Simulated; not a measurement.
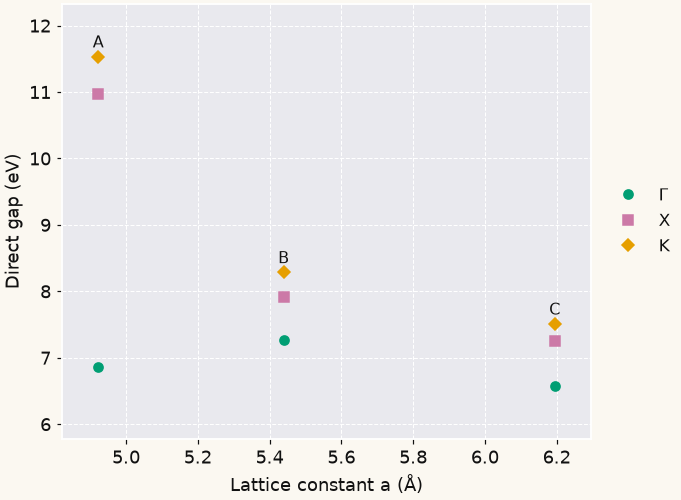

Direct gap at each named k point, for three fluorite-type crystals against the lattice constant, each in a cell relaxed with r2SCAN. All by the program with LDA, without spin-orbit coupling, no moments; potentials: built-in PAW set.

Question: Which letter is which compound? They are CaF₂, BaF₂ and MgF₂.

Answer: A is MgF₂; B is CaF₂; C is BaF₂.

Question: How does the value at Γ change from Mg to Ba?

Answer: MgF₂ 6.86, CaF₂ 7.26 and BaF₂ 6.57 eV: it doesn't move in one direction down the group.

```
compound  a (Å)    k mesh  Γ (eV)  X (eV)  K (eV)  smallest gap found (eV)
    MgF₂  4.923  10×10×10    6.86   10.97   11.53                     6.18
    CaF₂  5.439     8×8×8    7.26    7.92    8.29                     7.00
    BaF₂  6.194     8×8×8    6.57    7.25    7.51                     6.46
```

The PAW data sets were made with another functional. LDA, GGA and most meta-GGA functionals understate gaps. The usual form of MgF2 is rutile. BaF₂: spin-orbit coupling is left out, which matters for Ba. In MgF₂, CaF₂ and BaF₂ the smallest gap is indirect or lies off these points.

Time and hardware: 3 timed runs behind this (LDA single point; inputs of 3 atoms) took 0.68 to 1.9 s of wall time each, on 2 threads of Arm Neoverse V1 (where recorded). Launch command: `dft run input.yaml --threads 2 --pin off --max-ram 2211MiB --backend cpu --events-out ev --progress --plain --runs-dir out`. Some hosts were shared with other jobs. The program was a development build.
